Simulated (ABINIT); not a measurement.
# AlGaN2 (P3m1) in ABINIT: further runs

One crystal, AlGaN2, is run at these levels: LDA, PBEsol, r2SCAN; tasks: band structure.

Program: ABINIT 10.8.3 (patched build). These are calculated values, not measurements. Logs are shortened: lines on timing, memory, paths and dates and some standing lists are left out, and cuts for length are marked. The log counts tension as positive stress, the text compression.

## Step 1: The structure

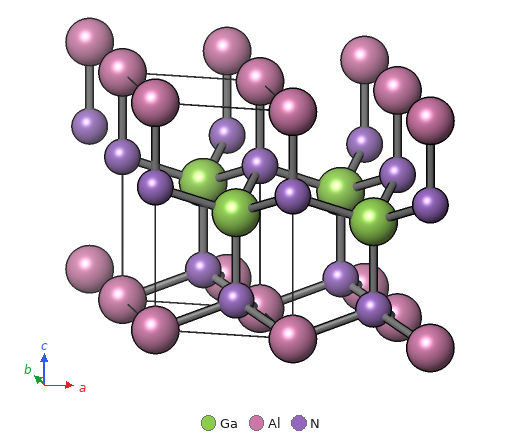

The structure, seen slightly off an axis (gallium green, aluminium pink, nitrogen purple).

The cell comes from a database or a generator and needn't be the stable form of this composition.

## Step 2: Band structure, LDA

Contents of run.abi:

```
# Datasets: ground state, then fixed potential
ndtset 2

# Pseudopotentials
pp_dirpath "./"
pseudos "Ga.LDA_PW-JTH.xml, Al.LDA_PW-JTH.xml, N.LDA_PW-JTH.xml"

# Structure
acell 5.9437227819 5.9437227817 9.631733236
rprim
     1.0000000000     0.0000000000     0.0000000000
    -0.5000000000     0.8660254038     0.0000000000
     0.0000000000     0.0000000000     1.0000000000
ntypat 3
znucl 31 13 7
natom 4
typat 1 2 3 3
xred
     0.6666666667     0.3333333333     0.4971742100
     0.0000000000     0.0000000000     0.9992637700
     0.0000000000     0.0000000000     0.6281583900
     0.6666666667     0.3333333333     0.1118036400

# Plane-wave basis
ecut 26.0
pawecutdg 48.0

# Exchange and correlation
ixc 7

# Bands and occupations
occopt 3
tsmear 0.05 eV

# SCF cycle
nstep 100

# Output
iomode 3
prtwf 0
prteig 0
prtebands 0
prtden1 1
prtvha1 1
prtvclmb1 1
prtpot1 1

# Dataset 1
kptopt1 1
ngkpt1 10 10 5
nshiftk1 1
shiftk1 0.0 0.0 0.0
nband1 17
tolvrs1 1.0e-9

# Dataset 2: bands along G-M-K-G-A-L-H-A
iscf2 -2
getden2 1
nband2 23
nbdbuf2 4
tolwfr2 1.0e-11
kptopt2 -7
ndivsm2 6
prteig2 1
prtvol2 -3
kptbounds2
     0.0000000000     0.0000000000     0.0000000000
     0.5000000000     0.0000000000     0.0000000000
     0.3333333333     0.3333333333     0.0000000000
     0.0000000000     0.0000000000     0.0000000000
     0.0000000000     0.0000000000     0.5000000000
     0.5000000000     0.0000000000     0.5000000000
     0.3333333333     0.3333333333     0.5000000000
     0.0000000000     0.0000000000     0.5000000000
```

Potentials or basis: JTH PAW LDA v2.0.

Run with:

```
> abinit run.abi > log 2>&1
```

run.abo:

```text
.Version 10.8.3 of ABINIT
 DATASET    1 : space group P3 m 1 (#156); Bravais hP (primitive hexag.)
================================================================================
 Values of the parameters that define the memory need for DATASET  1.
     intxc =       0    ionmov =       0      iscf =      17    lmnmax =      18
     lnmax =       6     mgfft =      48  mpssoang =       3    mqgrid =    3004
     natom =       4  nloc_mem =       2    nspden =       1   nspinor =       1
    nsppol =       1      nsym =       6    n1xccc =       1    ntypat =       3
    occopt =       3   xclevel =       1
       mpw =        1880          nfft =       43200          nkpt =          58
 PAW method is used; the additional fine FFT grid is defined by:
   mgfftf=        64    nfftf =    102400
================================================================================
================================================================================

 DATASET    2 : space group P3 m 1 (#156); Bravais hP (primitive hexag.)
================================================================================
 Values of the parameters that define the memory need for DATASET  2.
     intxc =       0    ionmov =       0      iscf =      -2    lmnmax =      18
     lnmax =       6     mgfft =      48  mpssoang =       3    mqgrid =    3004
     natom =       4  nloc_mem =       2    nspden =       1   nspinor =       1
    nsppol =       1      nsym =       6    n1xccc =       1    ntypat =       3
    occopt =       3   xclevel =       1
       mpw =        1886          nfft =       43200          nkpt =          67
 PAW method is used; the additional fine FFT grid is defined by:
   mgfftf=        64    nfftf =    102400
================================================================================
================================================================================

--------------------------------------------------------------------------------
------------- Echo of variables that govern the present computation ------------
--------------------------------------------------------------------------------
 -outvars: echo values of preprocessed input variables --------
            acell      5.9437227819E+00  5.9437227817E+00  9.6317332360E+00 Bohr
              amu      6.97230000E+01  2.69815390E+01  1.40067400E+01
             ecut      2.60000000E+01 Hartree
           getden1          0
           getden2          1
             iscf1         17
             iscf2         -2
              ixc           7
           jdtset        1    2
           kptopt1          1
           kptopt2         -7
         kptrlatt       10    0    0      0   10    0      0    0    5
          kptrlen1     4.81586662E+01
[... 912 lines left out ...]
    1      1.57264132116124     0.90796488990515     2.53404411194171
    2      0.00000000015726    -0.00000000009080     5.09314124046213
    3      0.00000000015726    -0.00000000009080     3.20165655725845
    4      1.57264132116124     0.90796488990515     0.56985127131926
 length scales=  5.943722781900  5.943722781700  9.631733236000 bohr
              =  3.145282641973  3.145282641867  5.096893726530 angstroms
 Eigenvalues (hartree) for nkpt=  67  k points:
 kpt#   1, nband= 23, wtk=  1.00000, kpt=  0.0000  0.0000  0.0000 (reduced coord)
  -0.33433   -0.28868   -0.24986   -0.24986   -0.23993   -0.23993   -0.20680   -0.00820
   0.19613    0.19613    0.23233    0.23678    0.23678    0.34284    0.43700    0.58850
   0.61736    0.61736    0.66595    0.68051    0.68051    0.77240    0.78402
 kpt#   2, nband= 23, wtk=  1.00000, kpt=  0.0455  0.0000  0.0000 (reduced coord)
  -0.33347   -0.28843   -0.24973   -0.24970   -0.24005   -0.23994   -0.20627   -0.00706
   0.19113    0.19491    0.22863    0.23335    0.23608    0.34885    0.44142    0.58567
   0.61185    0.61972    0.66443    0.67816    0.68189    0.75509    0.77898
 kpt#   3, nband= 23, wtk=  1.00000, kpt=  0.0909  0.0000  0.0000 (reduced coord)
  -0.33094   -0.28769   -0.24930   -0.24926   -0.24040   -0.23995   -0.20469   -0.00365
   0.17733    0.19140    0.21275    0.23128    0.23404    0.36336    0.45319    0.57624
   0.59921    0.62635    0.65663    0.67701    0.68541    0.73432    0.76950
 kpt#   4, nband= 23, wtk=  1.00000, kpt=  0.1364  0.0000  0.0000 (reduced coord)
  -0.32691   -0.28655   -0.24858   -0.24847   -0.24087   -0.23996   -0.20220    0.00195
   0.15728    0.18608    0.19214    0.22821    0.23085    0.38111    0.46826    0.56144
   0.58352    0.63556    0.64633    0.67776    0.68955    0.71751    0.76410
 kpt#   5, nband= 23, wtk=  1.00000, kpt=  0.1818  0.0000  0.0000 (reduced coord)
[... 237 lines left out ...]
   0.11931    0.18174    0.19654    0.19931    0.21715    0.43832    0.46342    0.53582
   0.55527    0.61553    0.64185    0.64548    0.66249    0.81671    0.84072
 kpt#  65, nband= 23, wtk=  1.00000, kpt=  0.0513  0.0513  0.5000 (reduced coord)
  -0.31449   -0.29474   -0.24937   -0.24907   -0.24097   -0.24000   -0.23393    0.08179
   0.12205    0.19219    0.20053    0.21342    0.22368    0.42781    0.45355    0.55365
   0.55874    0.62312    0.63367    0.63991    0.65347    0.83086    0.85274
 kpt#  66, nband= 23, wtk=  1.00000, kpt=  0.0256  0.0256  0.5000 (reduced coord)
  -0.31604   -0.29676   -0.24973   -0.24969   -0.24031   -0.23998   -0.23563    0.08187
   0.12290    0.20045    0.20283    0.22452    0.22753    0.41880    0.44590    0.55909
   0.57482    0.62136    0.62636    0.64146    0.64667    0.84377    0.86104
 kpt#  67, nband= 23, wtk=  1.00000, kpt=  0.0000  0.0000  0.5000 (reduced coord)
  -0.31659   -0.29746   -0.24986   -0.24986   -0.23998   -0.23998   -0.23631    0.08183
   0.12306    0.20358    0.20358    0.22879    0.22879    0.41519    0.44302    0.55991
   0.58538    0.61965    0.61965    0.64418    0.64418    0.84937    0.86442

== END DATASET(S) ==============================================================
================================================================================

 -outvars: echo values of variables after computation  --------
            acell      5.9437227819E+00  5.9437227817E+00  9.6317332360E+00 Bohr
           etotal1    -1.0165850102E+02
            fcart1    -8.0411645133E-28  1.2358386561E-27  3.1619271905E-04
                       5.6627919108E-29 -1.3012269448E-27  3.3080674324E-04
                       1.3703956424E-27 -8.5658658177E-28 -3.0463961753E-03
                      -6.2290711019E-28  9.2197487043E-28  2.3993967130E-03
            rprim      1.0000000000E+00  0.0000000000E+00  0.0000000000E+00
                      -5.0000000000E-01  8.6602540380E-01  0.0000000000E+00
                       0.0000000000E+00  0.0000000000E+00  1.0000000000E+00
           strten1     1.7970505251E-04  1.7970505274E-04  1.7120744102E-04
                       0.0000000000E+00  0.0000000000E+00 -1.4110365928E-13
           xangst      1.5726413212E+00  9.0796488991E-01  2.5340441119E+00
                       1.5726414511E-10 -9.0796496512E-11  5.0931412405E+00
                       1.5726414511E-10 -9.0796496512E-11  3.2016565573E+00
                       1.5726413212E+00  9.0796488991E-01  5.6985127132E-01
             xred      6.6666666670E-01  3.3333333330E-01  4.9717421000E-01
                       3.3333336091E-11 -3.3333336091E-11  9.9926377000E-01
                       3.3333336091E-11 -3.3333336091E-11  6.2815839000E-01
                       6.6666666670E-01  3.3333333330E-01  1.1180364000E-01
 Calculation completed.
```

It took 98 s on 1 thread of Arm Neoverse V2, shared host; peak memory 0.14 GiB.

Results:

```
Free energy                                           : -2766.2687 eV
Pressure                                              : -5.2 GPa
Largest force                                         : 0.157 eV/Å
Band gap on the k mesh                                : 2.89 eV, direct
Band gap along the path                               : 2.89 eV, direct
Valence electrons inside the program's atomic spheres : Ga 11.22; Al 0.91; N 2.57, 2.60
```

Forces in eV/Å, atoms in the order of the input:
```
Ga   0.000  0.000  0.016
Al   0.000  0.000  0.017
N    0.000  0.000 -0.157
N    0.000  0.000  0.123
```

Stress tensor (GPa, compression positive):
```
-5.29  0.00  0.00
 0.00 -5.29  0.00
 0.00  0.00 -5.04
```

Levels at the corners of the path, in eV from the valence-band top:
| point | band 9 | band 10 | band 11 | band 12 | band 13 | band 14 | band 15 | band 16 | band 17 | band 18 |
| --- | --- | --- | --- | --- | --- | --- | --- | --- | --- | --- |
| Γ | -1.11 | -1.11 | -0.12 | 0.00 | 0.00 | 2.89 | 5.45 | 9.57 | 10.36 | 10.36 |
| M | -4.68 | -3.90 | -2.47 | -2.12 | -0.87 | 5.10 | 5.75 | 6.68 | 9.62 | 10.41 |
| K | -5.15 | -4.08 | -2.93 | -2.68 | -2.63 | 4.86 | 8.11 | 8.20 | 8.66 | 10.43 |
| Γ | -1.11 | -1.11 | -0.12 | 0.00 | 0.00 | 2.89 | 5.45 | 9.57 | 10.36 | 10.36 |
| A | -3.09 | -0.90 | -0.90 | -0.22 | -0.22 | 4.85 | 5.61 | 8.79 | 9.49 | 10.42 |
| L | -5.76 | -1.96 | -1.85 | -1.65 | -1.44 | 4.43 | 4.98 | 7.62 | 8.88 | 10.15 |
| H | -5.02 | -4.23 | -3.99 | -1.31 | -1.11 | 6.44 | 6.84 | 7.15 | 7.53 | 9.72 |
| A | -3.09 | -0.90 | -0.90 | -0.22 | -0.22 | 4.85 | 5.61 | 8.79 | 9.49 | 10.42 |

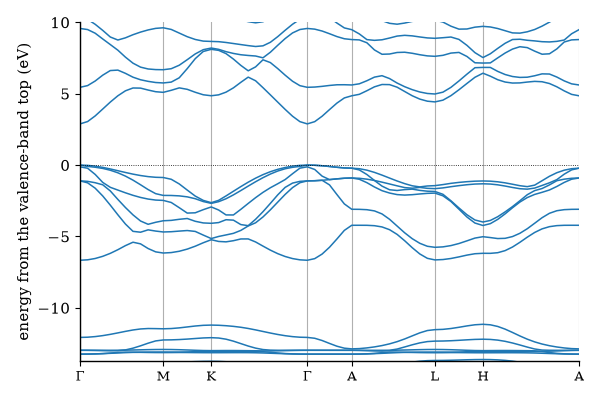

Bands along the path. Deeper bands lie below the picture.

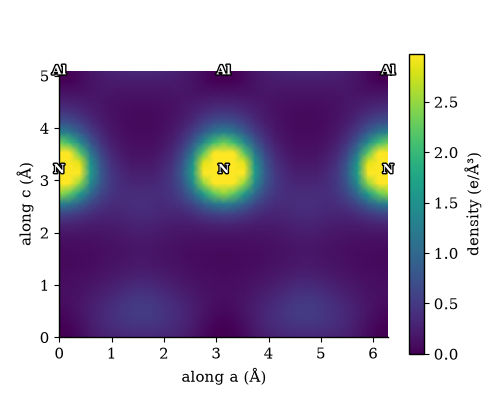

Electron density as the program wrote it (valence pseudo-density with compensation charges) in the ac plane at y = 0.000 (fractional), which holds Al and N.

## Step 3: Band structure, PBEsol

Changes to run.abi since step 2:

```diff
@@ -5,3 +5,3 @@
 pp_dirpath "./"
-pseudos "Ga.LDA_PW-JTH.xml, Al.LDA_PW-JTH.xml, N.LDA_PW-JTH.xml"
+pseudos "Ga.GGA_PBE-JTH.xml, Al.GGA_PBE-JTH.xml, N.GGA_PBE-JTH.xml"
 
@@ -26,5 +26,6 @@
 pawecutdg 48.0
+pawxcdev 0
 
 # Exchange and correlation
-ixc 7
+ixc -116133
```

Potentials or basis: JTH PAW PBE v2.0.

Run with:

```
> abinit run.abi > log 2>&1
```

Wall time 1.8 min (1 thread of Arm Neoverse V2, shared host); peak memory 0.18 GiB.

It converged, with:

```yaml
Free_energy: -2756.3237 eV
Pressure: 1.0 GPa
Largest_force: 0.152 eV/Å
Band_gap_on_the_k_mesh: 2.81 eV, direct
Band_gap_along_the_path: 2.81 eV, direct
Valence_electrons_inside_the_program's_atomic_spheres: Ga 11.20; Al 0.89; N 2.57, 2.60
```

Forces in eV/Å, atoms in the order of the input:
```
Ga   0.000  0.000 -0.013
Al   0.000  0.000  0.055
N    0.000  0.000 -0.152
N    0.000  0.000  0.110
```

Levels at the corners of the path, in eV from the valence-band top:
| point | band 9 | band 10 | band 11 | band 12 | band 13 | band 14 | band 15 | band 16 | band 17 | band 18 |
| --- | --- | --- | --- | --- | --- | --- | --- | --- | --- | --- |
| Γ | -1.11 | -1.11 | -0.12 | 0.00 | 0.00 | 2.81 | 5.45 | 9.60 | 10.43 | 10.43 |
| M | -4.69 | -3.91 | -2.48 | -2.13 | -0.87 | 5.10 | 5.75 | 6.70 | 9.66 | 10.45 |
| K | -5.17 | -4.08 | -2.94 | -2.69 | -2.64 | 4.83 | 8.20 | 8.20 | 8.67 | 10.46 |
| Γ | -1.11 | -1.11 | -0.12 | 0.00 | 0.00 | 2.81 | 5.45 | 9.60 | 10.43 | 10.43 |
| A | -3.12 | -0.91 | -0.91 | -0.22 | -0.22 | 4.85 | 5.56 | 8.86 | 9.52 | 10.48 |
| L | -5.77 | -1.97 | -1.85 | -1.65 | -1.45 | 4.41 | 4.96 | 7.69 | 8.92 | 10.19 |
| H | -5.02 | -4.25 | -4.01 | -1.31 | -1.11 | 6.47 | 6.84 | 7.13 | 7.53 | 9.80 |
| A | -3.12 | -0.91 | -0.91 | -0.22 | -0.22 | 4.85 | 5.56 | 8.86 | 9.52 | 10.48 |

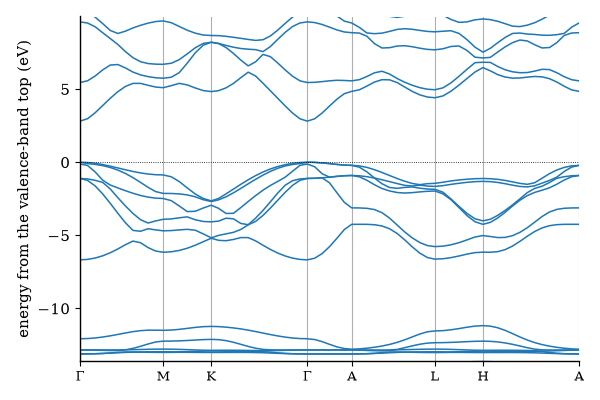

Bands along the path. Deeper bands lie below the picture.

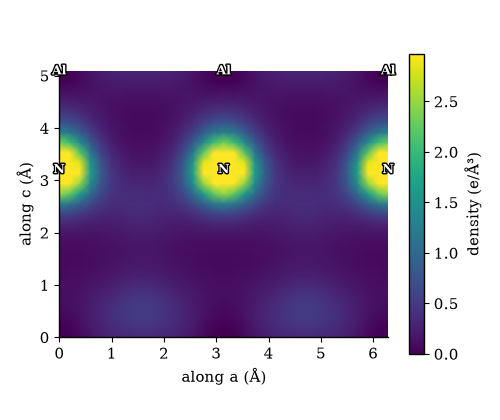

Electron density as the program wrote it (valence pseudo-density with compensation charges) in the ac plane at y = 0.000 (fractional), which holds Al and N.

Caveat: the PAW data sets were made with another functional, which shifts forces and pressure a little.

## Step 4: Band structure, r2SCAN

Changes to run.abi since step 3:

```diff
@@ -24,8 +24,9 @@
 # Plane-wave basis
-ecut 26.0
-pawecutdg 48.0
-pawxcdev 0
+ecut 31.0
+pawecutdg 53.0
 
 # Exchange and correlation
-ixc -116133
+ixc -497498
+usekden 1
+pawxcdev 0
 
@@ -44,2 +45,3 @@
 prtden1 1
+prtkden1 1
 prtvha1 1
@@ -54,3 +56,3 @@
 nband1 17
-tolvrs1 1.0e-9
+tolvrs1 1.0e-7
 
@@ -59,2 +61,3 @@
 getden2 1
+getkden2 1
 nband2 23
```

Run with:

```
> abinit run.abi > log 2>&1
```

Wall time 6.1 min (1 thread of Arm Neoverse V2, shared host); peak memory 0.23 GiB.

The run converged. Its results:

| Item | Value |
| --- | --- |
| Free energy | -2514.0018 eV |
| Pressure | 2.8 GPa |
| Largest force | 0.059 eV/Å |
| Band gap on the k mesh | 3.36 eV, direct |
| Band gap along the path | 3.36 eV, direct |
| Valence electrons inside the program's atomic spheres | Ga 11.18; Al 0.87; N 2.58, 2.61 |

Forces on the atoms (eV/Å):
```
Ga   0.000  0.000  0.021
Al   0.000  0.000 -0.009
N    0.000  0.000 -0.059
N    0.000  0.000  0.047
```

Levels at the corners of the path, in eV from the valence-band top:
| point | band 9 | band 10 | band 11 | band 12 | band 13 | band 14 | band 15 | band 16 | band 17 | band 18 |
| --- | --- | --- | --- | --- | --- | --- | --- | --- | --- | --- |
| Γ | -1.18 | -1.18 | -0.14 | 0.00 | 0.00 | 3.36 | 6.20 | 10.51 | 11.28 | 11.28 |
| M | -4.77 | -3.96 | -2.56 | -2.14 | -0.91 | 5.83 | 6.38 | 7.43 | 10.62 | 11.27 |
| K | -5.21 | -4.15 | -2.96 | -2.75 | -2.70 | 5.50 | 9.00 | 9.01 | 9.53 | 11.39 |
| Γ | -1.18 | -1.18 | -0.14 | 0.00 | 0.00 | 3.36 | 6.20 | 10.51 | 11.28 | 11.28 |
| A | -3.17 | -0.98 | -0.98 | -0.21 | -0.21 | 5.47 | 6.25 | 9.72 | 10.47 | 11.33 |
| L | -5.86 | -2.03 | -1.93 | -1.69 | -1.49 | 5.09 | 5.59 | 8.49 | 9.79 | 11.18 |
| H | -5.09 | -4.29 | -4.07 | -1.38 | -1.14 | 7.21 | 7.59 | 7.92 | 8.25 | 10.73 |
| A | -3.17 | -0.98 | -0.98 | -0.21 | -0.21 | 5.47 | 6.25 | 9.72 | 10.47 | 11.33 |

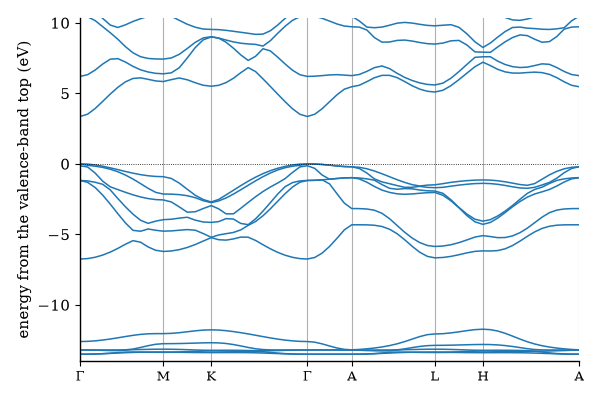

Bands along the path. Deeper bands lie below the picture.

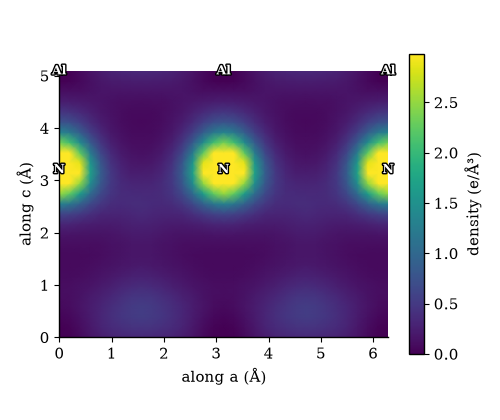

Electron density as the program wrote it (valence pseudo-density with compensation charges) in the ac plane at y = 0.000 (fractional), which holds Al and N.

Caveat: totals of a meta-GGA on PAW files have another zero than those of a GGA; the PAW data sets were made with another functional, which shifts forces and pressure a little.

## Step 5: The runs side by side

```csv
level,potentials or basis,cutoff (eV),fine-grid cutoff,gap on the mesh (eV),pressure (GPa),largest force (eV/Å)
LDA,JTH PAW LDA v2.0,707,1306.15 eV,2.89,-5.2,0.16
PBEsol,JTH PAW PBE v2.0,707,1306.15 eV,2.81,1.0,0.15
r2SCAN,JTH PAW PBE v2.0,844,1442.2 eV,3.36,2.8,0.06
```

Alike in all rows: task band structure; no spin polarisation; cell as given; k mesh 10 × 10 × 5; smearing fermi-dirac 0.05 eV.

Caveats: the PAW data sets were made with another functional, which shifts forces and pressure a little (some runs); totals of a meta-GGA on PAW files have another zero than those of a GGA (some runs).

Total energies depend on the potentials used, so only differences within one code and one set of settings carry meaning.
